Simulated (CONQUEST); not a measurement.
## Electronic-structure run, with input and output: HfO₂

- system: HfO₂ (Fm-3m, 6 atoms in the cell)
- method: Kohn-Sham DFT of a periodic cell, LDA, PseudoDojo NC LDA, no spin polarisation (CONQUEST 1.3)

The structure derives from an entry of the Crystallography Open Database.

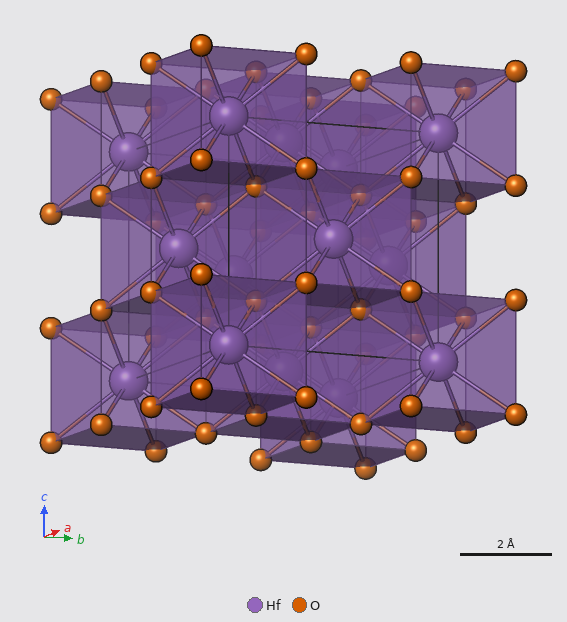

*The input geometry (polyhedral view of the cell 2 times as large as that of the calculation, set on its symmetry axes, seen at an oblique angle; polyhedra are completed across the faces of the cell).*

### The input
```
IO.Title HfO2
IO.Coordinates coords.dat
IO.FractionalAtomicCoords F
IO.Iprint 2
IO.Iprint_init 1
General.NumberOfSpecies 2
General.PseudopotentialType hamann
AtomMove.TypeOfRun static
AtomMove.FullStress T
Grid.GridCutoff 100
DM.SolutionMethod diagon
Diag.MPMesh F
Diag.kT 0.00367493
minE.SCTolerance 1e-6
Diag.SmearingType 1
Diag.MPOrder 1
SC.MaxIters 100
minE.SelfConsistent F
General.LoadRho T
Diag.KspaceLines T
Diag.NumKptLines 9
Diag.NumKpts 8
IO.writeDOS T
%block ChemicalSpeciesLabel
1 178.490 Hf
2 16.000 O
%endblock
%block Diag.KpointLines
0.000000 0.000000 0.000000
0.000000 0.500000 0.000000
0.000000 0.500000 0.000000
0.500000 0.500000 0.000000
0.500000 0.500000 0.000000
0.000000 0.000000 0.000000
0.000000 0.000000 0.000000
0.000000 0.000000 0.500000
0.000000 0.000000 0.500000
0.000000 0.500000 0.500000
0.000000 0.500000 0.500000
0.500000 0.500000 0.500000
0.500000 0.500000 0.500000
0.000000 0.000000 0.500000
0.000000 0.500000 0.000000
0.000000 0.500000 0.500000
0.500000 0.500000 0.000000
0.500000 0.500000 0.500000
%endblock
```

Run on 1 thread of AMD EPYC (Zen 5), 16 GiB of memory available, shared host.

Run as:
```bash
Conquest (self-consistent run, then this one in the same folder)
```

### The program's output
```
Simulation cell dimensions:     6.8349 a0 x     6.8349 a0 x     9.6659 a0

      Atomic coordinates (a0)
         Atom         X         Y         Z  Species
            1    0.0000    0.0000    0.0000        1
            2    3.4174    3.4174    4.8330        1
            3    0.0000    3.4174    2.4165        2
            4    3.4174    0.0000    7.2495        2
            5    0.0000    3.4174    7.2495        2
            6    3.4174    0.0000    2.4165        2
    Using
        This calculation includes non-local pseudopotentials,
         with a maximum core radius of      8.18838327

    Job title: HfO2
    Job to be run: static calculation

    Ground state search:
      Support functions represented with PAO basis
      1:1 PAO to SF mapping
      Non-spin-polarised electrons
      Solving for the K matrix using diagonalisation
      Using order  1 Methfessel-Paxton smearing

    Integration grid size:     32 x   32 x   48

    Integration grid spacing:  0.214 a0 x 0.214 a0 x 0.201 a0

    Number of species:  2
    --------------------------------------------------------
    |   #  mass (au)  Charge (e)  SF Rad (a0)  NSF  Label  |
    --------------------------------------------------------
    |   1    178.490      12.000        8.544   16  Hf     |
    |   2     16.000       6.000        5.126    8  O      |
    --------------------------------------------------------

    LibXC version:  6. 2. 2
    Using the LDA functional Slater exchange
    Using the LDA functional Perdew & Wang

           radial cut-off to be used is taken to be max PAO cut-off radius for this species:    8.188383

           greatest ang. mom. for making density from PAOs:  2

           radial cut-off to be used is taken to be max PAO cut-off radius for this species:    4.856058

           greatest ang. mom. for making density from PAOs:  1
    Minimum blocs/proc is      768. Maximum blocs/proc is      768
    set_atom_dens: In set_atomic_density, electrons :      48.000000000000
 matrix_size & matrix_size_padH =           64          64

    Screened ion int: energy:    -127.145722062920 Ha

          Harris-Foulkes Energy            :      -179.291105296033635 Ha
          GroundState Energy (kT --> 0)    :      -179.291058466343088 Ha
          Free Energy (E-TS)               :      -179.291035051497829 Ha
          DFT Total Energy                 :      -179.120945310276227 Ha
          Total number of electrons        :        48.000023021354814
      | Number of electrons      =        48.000023
      |* band energy as 2Tr[K.H] =       -43.349140086184306 Ha
      |  screened ion-ion energy =      -127.145722062920370 Ha
      |  Ha correction           =        -0.967228055968649 Ha
      |  XC correction           =        -7.829015090960314 Ha
      | GS Energy with kT -> 0   =      -179.291058466343088 Ha
      | Free Energy as E-TS      =      -179.291035051497829 Ha
      |* Harris-Foulkes energy   =      -179.291105296033635 Ha
      |* DFT total energy        =      -179.120945310276227 Ha
      |  estimated accuracy      =        -0.170159985757408 Ha
    get_E_and_F: Change in energy during last step of electronic optimisation:  0.00000E+00

    BIBLIOGRAPHY: Please consider citing the following references in the conquest.bib file

    CONQUEST:         Bowler2002pt, Miyazaki2004, Nakata2020
    Basis:            Bowler2019
    DM:               Bowler:2006xr
    Pseudopotentials: Hamann2013, Bowler2019
    XC references from LibXC:
      P. A. M. Dirac.,  Math. Proc. Cambridge Philos. Soc. 26, 376 (1930)
```

### File coords.dat
```
    6.8348581751     0.0000000000     0.0000000000
    0.0000000000     6.8348581751     0.0000000000
    0.0000000000     0.0000000000     9.6659491275
6
  0.0000000000   0.0000000000   0.0000000000 1 T T T
  3.4174290875   3.4174290875   4.8329745637 1 T T T
  0.0000000000   3.4174290875   2.4164872819 2 T T T
  3.4174290875   0.0000000000   7.2494618456 2 T T T
  0.0000000000   3.4174290875   7.2494618456 2 T T T
  3.4174290875   0.0000000000   2.4164872819 2 T T T
```

### Key numbers

```csv
quantity,value
outcome,converged
space group (tolerance 0.01 Å),Fm-3m (225)
electrons treated,48
Fermi energy of the self-consistent step,−7.513 eV
gap on the band path,3.36 eV
wall time,4.8 s
peak memory,0.31 GiB
```

### Notes

Points of doubt noted for this run: small atomic basis. Spin–orbit coupling is left out, which matters for Hf.
